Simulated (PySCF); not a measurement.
**Charges calculation, with input and output: Mo**

The run: charges calculation of Mo (Im-3m, 1 atom in the cell). Method and program: Kohn-Sham DFT of a periodic cell in Gaussian orbitals, PBE0(a), DZVP-MOLOPT-HYB/GTH-HYB (UZH), no spin polarisation (PySCF 2.14.0).

The structure derives from a Materials Project entry. It belongs to a series of runs on one base structure; here: exact exchange share = 0.1.

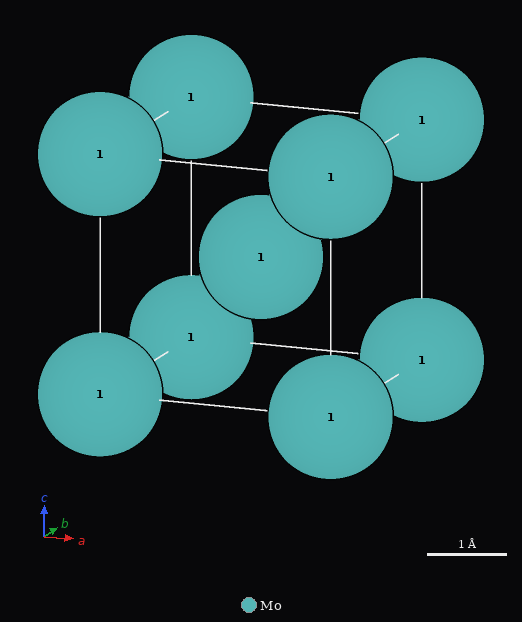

*The structure as given in the input (spheres-only view of the cell 2 times as large as that of the calculation, set on its symmetry axes, seen slightly off an axis; atoms are numbered from 1 in the order of the input).*

Summary:

```json
{"quantity": "outcome", "value": "converged"}
{"quantity": "space group (tolerance 0.01 Å)", "value": "Im-3m (229)"}
{"quantity": "electrons treated", "value": "14"}
{"quantity": "free energy", "value": "−1845.1731 eV"}
{"quantity": "total energy", "value": "−1845.1683 eV"}
{"quantity": "Fermi energy of the self-consistent step", "value": "22.565 eV"}
{"quantity": "gap on the k-point mesh", "value": "none (metallic)"}
{"quantity": "hardware", "value": "4 threads of Intel Xeon @ 2.70GHz, 189 GiB of memory available, shared host"}
{"quantity": "wall time", "value": "21 s (CPU time 71 s)"}
{"quantity": "peak memory", "value": "0.27 GiB"}
```

Notes:

Points of doubt noted for this run: coarse mesh; mesh coarse for exact exchange. The k-point mesh is coarse for a cell of this size, so the results may not be converged.

Input file:
```python
import json
import numpy as np
from pyscf.pbc import gto, scf, dft, df
from pyscf.pbc.tools import pyscf_ase
import spglib
from ase import Atoms
from ase.io import read

conv = read('Mo.cif')
a, x, z = spglib.find_primitive((conv.cell[:], conv.get_scaled_positions(), conv.numbers), symprec=1e-4)
atoms = Atoms(z, cell=a, scaled_positions=x, pbc=True)
cell = pyscf_ase.cell_from_ase(atoms)
cell.basis = 'DZVP-MOLOPT-HYB-GTH-q14'
cell.pseudo = 'GTH-HYB-q14'
cell.ke_cutoff = 70  # hartree
cell.exp_to_discard = 0.02
cell.precision = 1e-08
cell.max_memory = 5040  # MB
cell.verbose = 4
cell.build()

res = {}
kpts = cell.make_kpts([2, 2, 2])
mf = dft.KRKS(cell, kpts, xc='0.1*HF + 0.9*GGA_X_PBE, GGA_C_PBE', exxdiv='ewald')
mf = mf.density_fit()
mf.with_df._cderi = 'cderi.h5'  # three-centre integrals saved by an earlier run on this cell, basis and mesh
mf.grids = dft.gen_grid.UniformGrids(cell)
mf = mf.smearing(sigma=0.00183747, method='fermi')  # hartree
mf.conv_tol = 1e-07
mf.max_cycle = 60

mf.kernel()
res.update(converged=bool(mf.converged), e_tot=mf.e_tot, nelec=cell.nelectron, nao=cell.nao, mesh=list(map(int, cell.mesh)), a=cell.lattice_vectors().tolist(), coords=cell.atom_coords().tolist(),
           mo_energy=[np.real(x).tolist() for x in mf.mo_energy], mo_occ=[np.real(x).tolist() for x in mf.mo_occ])
res.update(e_free=mf.e_free, e_zero=mf.e_zero)
res.update(kpts=cell.get_scaled_kpts(kpts).tolist())
res['parts'] = {k: float(np.real(v)) for k, v in mf.scf_summary.items() if np.isscalar(v)}
json.dump(res, open('results.json', 'w'))
if not mf.converged:
    raise SystemExit('SCF not converged')

print('levels (eV)')
for i, kp in enumerate(res['kpts'][:40]):
    print('k %7.4f %7.4f %7.4f  ' % tuple(kp), ' '.join('%.3f' % (x * 27.211386) for x in res['mo_energy'][i][:12]))

# Mulliken populations
dm, s = np.asarray(mf.make_rdm1()), np.asarray(mf.get_ovlp())
sites = cell.aoslice_by_atom()[:, 2:]
tot = np.einsum('kij,kji->i', dm, s).real / len(kpts)
res['mulliken'] = [cell.atom_charge(i) - tot[a0:a1].sum() for i, (a0, a1) in enumerate(sites)]
print('Mulliken charges', np.round(res['mulliken'], 5))
res['meta_lowdin'] = mf.mulliken_meta()[1].tolist()
res['done'] = True
json.dump(res, open('results.json', 'w'))
```

File Mo.cif:
```
data_Mo
_cell_length_a 3.16761794
_cell_length_b 3.16761794
_cell_length_c 3.16761794
_cell_angle_alpha 90.00000000
_cell_angle_beta 90.00000000
_cell_angle_gamma 90.00000000
_space_group_name_H-M_alt 'Im-3m'
_space_group_name_Hall '-I 4 2 3'
_space_group_IT_number 229
loop_
_space_group_symop_operation_xyz
'x,y,z'
'-x,-y,-z'
'-y,x,z'
'y,-x,-z'
'-x,-y,z'
'x,y,-z'
'y,-x,z'
'-y,x,-z'
'x,-y,-z'
'-x,y,z'
'-y,-x,-z'
'y,x,z'
'-x,y,-z'
'x,-y,z'
'y,x,-z'
'-y,-x,z'
'z,x,y'
'-z,-x,-y'
'z,-y,x'
'-z,y,-x'
'z,-x,-y'
'-z,x,y'
'z,y,-x'
'-z,-y,x'
'-z,x,-y'
'z,-x,y'
'-z,-y,-x'
'z,y,x'
'-z,-x,y'
'z,x,-y'
'-z,y,x'
'z,-y,-x'
'y,z,x'
'-y,-z,-x'
'x,z,-y'
'-x,-z,y'
'-y,z,-x'
'y,-z,x'
'-x,z,y'
'x,-z,-y'
'-y,-z,x'
'y,z,-x'
'-x,-z,-y'
'x,z,y'
'y,-z,-x'
'-y,z,x'
'x,-z,y'
'-x,z,-y'
'x+1/2,y+1/2,z+1/2'
'-x+1/2,-y+1/2,-z+1/2'
'-y+1/2,x+1/2,z+1/2'
'y+1/2,-x+1/2,-z+1/2'
'-x+1/2,-y+1/2,z+1/2'
'x+1/2,y+1/2,-z+1/2'
'y+1/2,-x+1/2,z+1/2'
'-y+1/2,x+1/2,-z+1/2'
'x+1/2,-y+1/2,-z+1/2'
'-x+1/2,y+1/2,z+1/2'
'-y+1/2,-x+1/2,-z+1/2'
'y+1/2,x+1/2,z+1/2'
'-x+1/2,y+1/2,-z+1/2'
'x+1/2,-y+1/2,z+1/2'
'y+1/2,x+1/2,-z+1/2'
'-y+1/2,-x+1/2,z+1/2'
'z+1/2,x+1/2,y+1/2'
'-z+1/2,-x+1/2,-y+1/2'
'z+1/2,-y+1/2,x+1/2'
'-z+1/2,y+1/2,-x+1/2'
'z+1/2,-x+1/2,-y+1/2'
'-z+1/2,x+1/2,y+1/2'
'z+1/2,y+1/2,-x+1/2'
'-z+1/2,-y+1/2,x+1/2'
'-z+1/2,x+1/2,-y+1/2'
'z+1/2,-x+1/2,y+1/2'
'-z+1/2,-y+1/2,-x+1/2'
'z+1/2,y+1/2,x+1/2'
'-z+1/2,-x+1/2,y+1/2'
'z+1/2,x+1/2,-y+1/2'
'-z+1/2,y+1/2,x+1/2'
'z+1/2,-y+1/2,-x+1/2'
'y+1/2,z+1/2,x+1/2'
'-y+1/2,-z+1/2,-x+1/2'
'x+1/2,z+1/2,-y+1/2'
'-x+1/2,-z+1/2,y+1/2'
'-y+1/2,z+1/2,-x+1/2'
'y+1/2,-z+1/2,x+1/2'
'-x+1/2,z+1/2,y+1/2'
'x+1/2,-z+1/2,-y+1/2'
'-y+1/2,-z+1/2,x+1/2'
'y+1/2,z+1/2,-x+1/2'
'-x+1/2,-z+1/2,-y+1/2'
'x+1/2,z+1/2,y+1/2'
'y+1/2,-z+1/2,-x+1/2'
'-y+1/2,z+1/2,x+1/2'
'x+1/2,-z+1/2,y+1/2'
'-x+1/2,z+1/2,-y+1/2'
loop_
_atom_site_label
_atom_site_type_symbol
_atom_site_symmetry_multiplicity
_atom_site_Wyckoff_symbol
_atom_site_fract_x
_atom_site_fract_y
_atom_site_fract_z
_atom_site_occupancy
Mo1 Mo 2 a 0.0000000000 0.0000000000 0.0000000000 1
```

Launched with:
```bash
OMP_NUM_THREADS=4 python -u run.py > log
```

The program's output:
```
Discarded 0 diffused primitive functions, 0 contracted functions

PySCF version 2.14.0

[INPUT] verbose = 4
[INPUT] num. atoms = 1
[INPUT] num. electrons = 14
[INPUT] charge = 0
[INPUT] spin (= nelec alpha-beta = 2S) = 0
[INPUT] symmetry False subgroup None
[INPUT] Mole.unit = angstrom
[INPUT] Symbol           X                Y                Z      unit          X                Y                Z       unit  Magmom
[INPUT]  1 Mo     0.000000000000   0.000000000000   0.000000000000 AA    0.000000000000   0.000000000000   0.000000000000 Bohr   0.0

nuclear repulsion = -59.5805256287884
number of shells = 4
number of NR pGTOs = 96
number of NR cGTOs = 26
basis = DZVP-MOLOPT-HYB-GTH-q14
ecp = {}
lattice vectors  a1 [-2.992965187, 2.992965187, 2.992965187]
                 a2 [2.992965187, -2.992965187, 2.992965187]
                 a3 [2.992965187, 2.992965187, -2.992965187]
dimension = 3
low_dim_ft_type = None
Cell volume = 107.242
exp_to_discard = 0.02
rcut = 30.24718388292916 (nimgs = [8 8 8])
precision = 1e-08
pseudo = GTH-HYB-q14
ke_cutoff = 70
    = [21 21 21] mesh (9261 PWs)

******** <class 'pyscf.pbc.scf.smearing.SmearingKRKS'> ********
method = SmearingKRKS
initial guess = minao
damping factor = 0
level_shift factor = 0
DIIS = <class 'pyscf.scf.diis.CDIIS'>
diis_start_cycle = 1
diis_space = 8
diis_damp = 0
SCF conv_tol = 1e-07
SCF conv_tol_grad = None
SCF max_cycles = 60
direct_scf = True
direct_scf_tol = 1e-13

******** PBC SCF flags ********
N kpts = 8
Exchange divergence treatment (exxdiv) = ewald
    madelung (= occupied orbital energy shift) = 0.3039822736162672
    Total energy shift due to Ewald probe charge = -1/2 * Nelec*madelung = -2.12787591531
Smearing method = fermi
DF object = <pyscf.pbc.df.df.GDF object>
XC functionals = 0.1*HF + 0.9*GGA_X_PBE, GGA_C_PBE
small_rho_cutoff = 0
Uniform grid, mesh = [21 21 21]
Set gradient conv threshold to 0.000316228

******** <class 'pyscf.pbc.df.rsdf_builder._RSNucBuilder'> ********
mesh = [9 9 9] (729 PWs)
ke_cutoff = 11.75236140713906
omega = 0.42311049144252366
exclude_d_aux = False
exclude_dd_block = True
j2c_eig_always = False
has_long_range = True
nelec by numeric integration = 13.999999999999968
init E= -66.2236644054194
    sigma = 0.00183747  Optimized mu = 0.89431740353  entropy = 0.0172757341763
nelec by numeric integration = 13.999999999999915
    Total E(T) = -67.8005665214392  Free energy = -67.8005982650825  E0 = -67.8005823932608
cycle= 1 E= -67.8005665214392  delta_E= -1.58  |g|= 0.333  |ddm|=   13
    sigma = 0.00183747  Optimized mu = 0.820222369796  entropy = 1.43411770761
nelec by numeric integration = 13.999999999999918
    Total E(T) = -67.8016605054212  Free energy = -67.8042956536854  E0 = -67.8029780795533
cycle= 2 E= -67.8016605054212  delta_E= -0.00109  |g|= 0.169  |ddm|= 2.88
    sigma = 0.00183747  Optimized mu = 0.834147639216  entropy = 0.101412290944
nelec by numeric integration = 13.999999999999908
    Total E(T) = -67.8085226135972  Free energy = -67.8087089556394  E0 = -67.8086157846183
cycle= 3 E= -67.8085226135972  delta_E= -0.00686  |g|= 0.0442  |ddm|= 2.07
    sigma = 0.00183747  Optimized mu = 0.83034636808  entropy = 0.0978458499303
nelec by numeric integration = 13.999999999999904
    Total E(T) = -67.8086747115425  Free energy = -67.8088545003563  E0 = -67.8087646059494
cycle= 4 E= -67.8086747115425  delta_E= -0.000152  |g|= 0.00984  |ddm|= 0.182
    sigma = 0.00183747  Optimized mu = 0.829244141048  entropy = 0.0976492988355
nelec by numeric integration = 13.999999999999908
    Total E(T) = -67.8086827344892  Free energy = -67.8088621621463  E0 = -67.8087724483177
cycle= 5 E= -67.8086827344892  delta_E= -8.02e-06  |g|= 7.63e-06  |ddm|= 0.0523
    sigma = 0.00183747  Optimized mu = 0.829243967712  entropy = 0.0976069232571
nelec by numeric integration = 13.999999999999906
    Total E(T) = -67.808682812379  Free energy = -67.8088621621723  E0 = -67.8087724872757
cycle= 6 E= -67.808682812379  delta_E= -7.79e-08  |g|= 2.77e-06  |ddm|= 6.88e-05
    sigma = 0.00183747  Optimized mu = 0.829243566739  entropy = 0.0976095297144
```

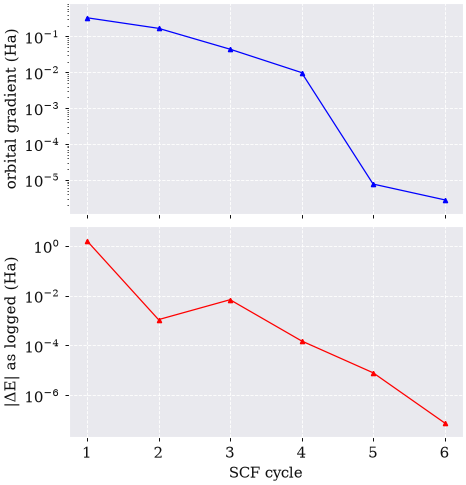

*Convergence of the self-consistent field: orbital gradient and size of the energy change against the SCF cycle.*

The residual falls at every step.

```
nelec by numeric integration = 13.999999999999904
    Total E(T) = -67.8086828075903  Free energy = -67.8088621621729  E0 = -67.8087724848816
Extra cycle  E= -67.8086828075903  delta_E= 4.79e-09  |g|= 9.59e-07  |ddm|= 1.92e-05
converged SCF energy = -67.8086828075903
levels (eV)
k  0.0000  0.0000  0.0000   -42.953 -15.562 -15.562 -15.562 13.271 18.907 18.907 18.907 22.912 22.912 38.136 38.136
k  0.0000 -0.0000  0.5000   -42.689 -16.954 -16.005 -15.564 15.150 16.911 22.301 22.832 23.493 25.707 33.172 34.807
k  0.0000  0.5000 -0.0000   -42.689 -16.954 -16.005 -15.564 15.150 16.911 22.301 22.832 23.493 25.707 33.172 34.807
k  0.0000  0.5000  0.5000   -42.689 -16.954 -16.005 -15.564 15.150 16.911 22.301 22.832 23.493 25.707 33.172 34.807
k  0.5000  0.0000 -0.0000   -42.689 -16.954 -16.005 -15.564 15.150 16.911 22.301 22.832 23.493 25.707 33.172 34.807
k  0.5000 -0.0000  0.5000   -42.689 -16.954 -16.005 -15.564 15.150 16.911 22.301 22.832 23.493 25.707 33.172 34.807
k  0.5000  0.5000 -0.0000   -42.689 -16.954 -16.005 -15.564 15.150 16.911 22.301 22.832 23.493 25.707 33.172 34.807
k  0.5000  0.5000  0.5000   -42.504 -16.517 -16.517 -16.517 15.127 15.127 24.975 24.975 24.975 30.864 30.864 30.864
Mulliken charges [-0.]
 ** Mulliken pop on meta-lowdin orthogonal AOs **
 ** Mulliken pop  **
pop of  0 Mo 4s           1.97300
pop of  0 Mo 5s           1.01921
pop of  0 Mo 6s           0.02116
pop of  0 Mo 4px          1.89619
pop of  0 Mo 4py          1.93242
pop of  0 Mo 4pz          1.93242
pop of  0 Mo 5px          0.13984
pop of  0 Mo 5py          0.45491
pop of  0 Mo 5pz          0.45491
pop of  0 Mo 4dxy         0.09429
pop of  0 Mo 4dyz         0.04338
pop of  0 Mo 4dz^2        0.09429
pop of  0 Mo 4dxz         0.04568
pop of  0 Mo 4dx2-y2      1.22688
pop of  0 Mo 5dxy         0.68177
pop of  0 Mo 5dyz         0.31096
pop of  0 Mo 5dz^2        0.68177
pop of  0 Mo 5dxz         0.30666
pop of  0 Mo 5dx2-y2      0.00863
pop of  0 Mo 4f-3         0.09113
pop of  0 Mo 4f-2         0.03308
pop of  0 Mo 4f-1         0.11828
pop of  0 Mo 4f+0         0.04393
pop of  0 Mo 4f+1         0.11828
pop of  0 Mo 4f+2         0.18580
pop of  0 Mo 4f+3         0.09113
 ** Mulliken atomic charges  **
charge of    0Mo =     -0.00000
```
